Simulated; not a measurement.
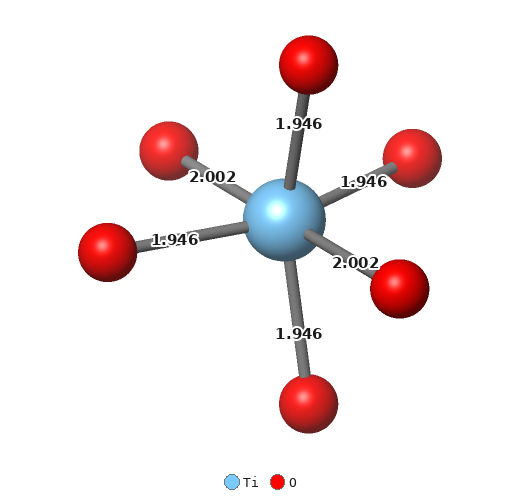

The surroundings of site Ti1 (at 0.000, 0.000, 0.000) in TiO₂ (I4_1/amd, No. 141), with bond lengths in Å.

Source of the atomic positions: coordinates from a relaxation with DFT PBE, scalar-relativistic, plane waves, PAW.

```yaml
crystal:
  lattice:
    - [3.79920, 0.00000, 0.00000]
    - [0.00000, 3.79920, 0.00000]
    - [0.00000, 0.00000, 9.69775]
  atoms:
    - { symbol: Ti, position: [0.00000, 0.00000, 0.00000] }
    - { symbol: Ti, position: [0.00000, 0.50000, 0.25000] }
    - { symbol: O, position: [0.00000, 0.50000, 0.45648] }
    - { symbol: O, position: [0.00000, 0.00000, 0.20648] }
    - { symbol: O, position: [0.00000, 0.50000, 0.04352] }
    - { symbol: O, position: [0.50000, 0.50000, 0.29352] }
    - { symbol: Ti, position: [0.50000, 0.50000, 0.50000] }
    - { symbol: Ti, position: [0.50000, 0.00000, 0.75000] }
    - { symbol: O, position: [0.50000, 0.00000, 0.95648] }
    - { symbol: O, position: [0.50000, 0.50000, 0.70648] }
    - { symbol: O, position: [0.50000, 0.00000, 0.54352] }
    - { symbol: O, position: [0.00000, 0.00000, 0.79352] }
```

Bond valence s = exp((R0 − d)/b), R0 fitted to published crystal structures with b = 0.37 Å, summed over all anions within 5 Å; R0 in Å: Ti3+–O 1.778; Ti4+–O 1.801.

Which oxidation state of Ti do these bonds support?

With the Ti3+ parameters the computed sum is 4 × 0.635 + 2 × 0.546 = 3.63. With the Ti4+ parameters the computed sum is 4 × 0.676 + 2 × 0.581 = 3.86. The sum matches its own assumption best for Ti4+, which also balances the formula's charge.

And over the whole structure?

```json
{"site": "Ti1", "x, y, z": "0.000, 0.000, 0.000", "formal valence": "+4", "bond-valence sum": "3.91", "difference": "-0.09"}
{"site": "O1", "x, y, z": "0.000, 0.500, 0.456", "formal valence": "−2", "bond-valence sum": "1.96", "difference": "-0.04"}
```

These sums include all anions within 5 Å. The global instability index (root mean square of the differences over all atoms) is 0.06 v.u.: little strain. Cells relaxed with PBE tend to have slightly long bonds, which would lower such sums; a cell held at other lengths needn't follow.

Timing: the PBE cell relaxation behind this (6 atoms in its input) took 97 s of wall time on one thread of Arm Neoverse V1, with a peak memory of 0.49 GiB. Launch command: `dft run input.yaml --threads 1 --pin off --max-ram 2560MiB --backend cpu --events-out ev --progress --plain --runs-dir out`. The host was shared, so the time is rough. The program was a development build.
